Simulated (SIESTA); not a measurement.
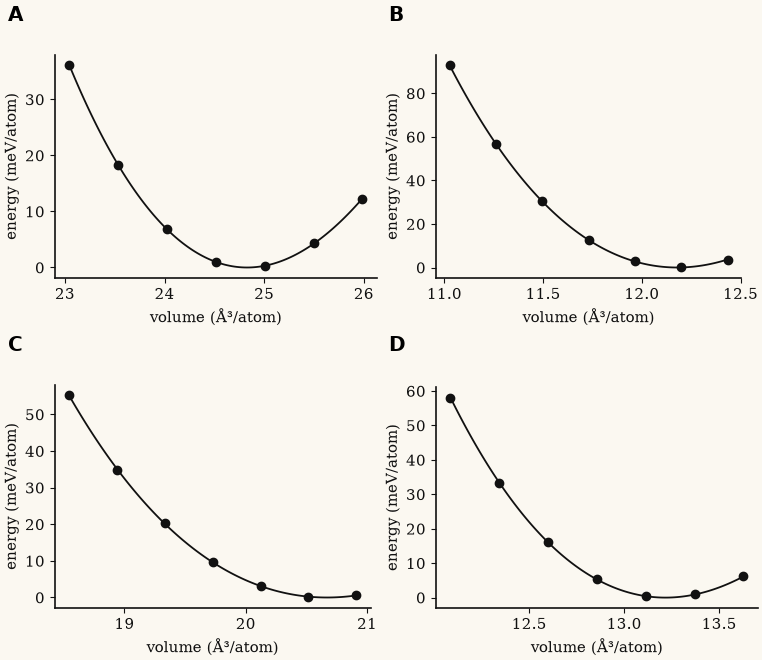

Each panel shows the energy against volume for one of these solids: BaTiO₃, P4mm (No. 99); YAs, Fm-3m (No. 225); ZnS, F-43m (No. 216); ZrO₂, P2_1/c (No. 14).

Calculation (SIESTA 5.4.2): DFT in numerical atomic orbitals with pseudopotentials, no spin polarisation; energies at scaled volumes of the given cell, shape and fractions fixed, counted from the fit's minimum, third-order Birch-Murnaghan fit. Level: PBE.

Q: Match the panels to the solids.

A: A is YAs (energy from 0.29 meV/atom to 36.07 meV/atom, V0 24.83 Å³/atom, B0 79.2 GPa); B is ZrO₂ (energy from 0.03 meV/atom to 92.89 meV/atom, V0 12.18 Å³/atom, B0 229 GPa); C is ZnS (energy from 0.13 meV/atom to 55.23 meV/atom, V0 20.67 Å³/atom, B0 65.7 GPa); D is BaTiO₃ (energy from 0.42 meV/atom to 58.10 meV/atom, V0 13.22 Å³/atom, B0 163 GPa).

For BaTiO₃, limits of the calculation: mulliken charges of long orbitals; the atomic fractions, and in a volume scan the shape, are frozen while scaling, which makes layered, chain and framework solids too stiff.

For YAs, limits of the calculation: mulliken charges of long orbitals.

For ZnS, limits of the calculation: short basis over semicore shells; valence orbitals made in semicore potential.

For ZrO₂, limits of the calculation: basis without polarisation orbitals; the atomic fractions, and in a volume scan the shape, are frozen while scaling, which makes layered, chain and framework solids too stiff.

Cost: 4 timed runs behind this (PBE equation of state; inputs of 2 to 12 atoms) took 95 s to 13 min of wall time each, on one thread of Arm Neoverse V1 or Arm Neoverse V2. The hosts were shared, so the times are rough.
